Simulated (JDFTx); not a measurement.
## Hf: 7 runs along one coordinate

System: Hf (P6₃/mmc, 2 atoms in the cell).
Method: Kohn-Sham DFT of a periodic cell, PBE, PseudoDojo-SR-PBE-0.5-standard, no spin polarisation (JDFTx 1.7.0 (patched build)).

The 7 runs differ only in the geometry, by an even scaling of the cell at fixed fractional positions. The structure derives from an entry of the Crystallography Open Database.

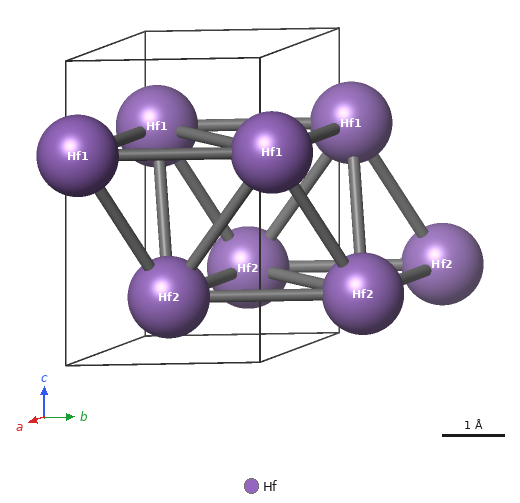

Figure 1. The structure of run 4 (ball-and-stick view of the cell of the calculation, repeated 2 × 2 × 1, seen slightly off an axis; atoms are numbered from 1 in the order of the input).

**Input of run 4**
```
lattice \
    6.0408875026    -3.0204437513     0.0000000000 \
    0.0000000000     5.2315620387     0.0000000000 \
    0.0000000000     0.0000000000     9.5578567931
coords-type Lattice
ion Hf     0.6666666667     0.3333333333     0.7500000000 1
ion Hf     0.3333333333     0.6666666667     0.2500000000 1

ion-species pseudo/Hf.upf
elec-cutoff 29
elec-ex-corr gga-PBE
kpoint-folding 10 10 5
elec-smearing Fermi 0.0018374661
elec-n-bands 18
electronic-SCF nIterations 100 energyDiffThreshold 1e-08
electronic-minimize nIterations 30 energyDiffThreshold 1e-7
forces-output-coords Cartesian

dump-name run.$VAR
dump End Ecomponents EigStats BandEigs Kpoints Forces Stress
```

Command:
```bash
jdftx -c 1 -i Hf.in -o Hf.out
```

Lattice vectors (Å) and fractional positions of run 4:
```
   3.196700    0.000000    0.000000
  -1.598350    2.768423    0.000000
   0.000000    0.000000    5.057800
Hf  0.666667  0.333333  0.750000
Hf  0.333333  0.666667  0.250000
```

Run 2 differs from it as follows:
```diff
-    6.0408875026    -3.0204437513     0.0000000000 \
-    0.0000000000     5.2315620387     0.0000000000 \
-    0.0000000000     0.0000000000     9.5578567931
+    5.9592438794    -2.9796219397     0.0000000000 \
+    0.0000000000     5.1608565870     0.0000000000 \
+    0.0000000000     0.0000000000     9.4286807311
```

**Results, with one run withheld**

```csv
run,volume per atom (Å³),"free energy per atom, from the lowest run given (meV)",pressure (GPa)
1,21.037,36.00,8.26
2,21.485,?,?
3,21.933,5.02,2.96
4,22.380,0.00,0.64
5,22.828,1.17,−1.47
6,23.276,7.98,−3.39
7,23.723,19.93,−5.15
```

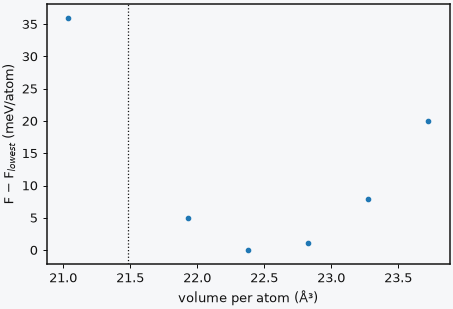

Figure 2. Free energy per atom of the runs given; the dotted line marks run 2.

Fit the runs given and predict run 2.

A cubic polynomial in V^(−2/3) (the Birch–Murnaghan form), fitted to the 6 runs given, misses them by at most 0.01 meV per atom. With x = V^(−2/3) − 0.12547 Å⁻², it reads F = −0.26648 + 119.96 x + 1.0866e+06 x² − 2.0505e+06 x³ (meV per atom). At run 2 it gives 16.80 meV per atom, and the run itself gives 16.81. The slope of the fit gives a pressure −dF/dV of 5.50 GPa there, and the run prints 5.50 GPa. The fit has its minimum at 22.515 Å³ per atom, where V d²F/dV² gives 108 GPa. Cell shape and fractional positions are held, so this is the stiffness under even scaling; the relaxed bulk modulus wasn't computed.

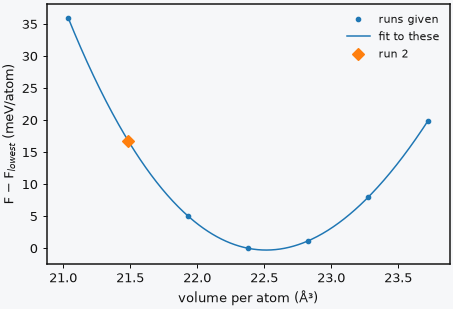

Figure 3. The fit and the withheld run.

**Some lines of the output (run 2)**
```
[...]
unit cell volume = 289.977
     Etot =     -100.1698349517633062
        F =     -100.1701823057891829
	HOMO-LUMO gap: +0.000498
	Optical gap  : +0.009308 at state 41 ( [ +0.300000 +0.300000 +0.400000 ] spin 0 )
```

Notes: Spin–orbit coupling is left out, which matters for Hf.

Timing: 7 timed runs behind this (PBE equation of state; inputs of 2 atoms) took 55 to 59 s of wall time each (median 59 s), on one thread of Arm Neoverse V1. The hosts were shared with other jobs, which can slow a run.
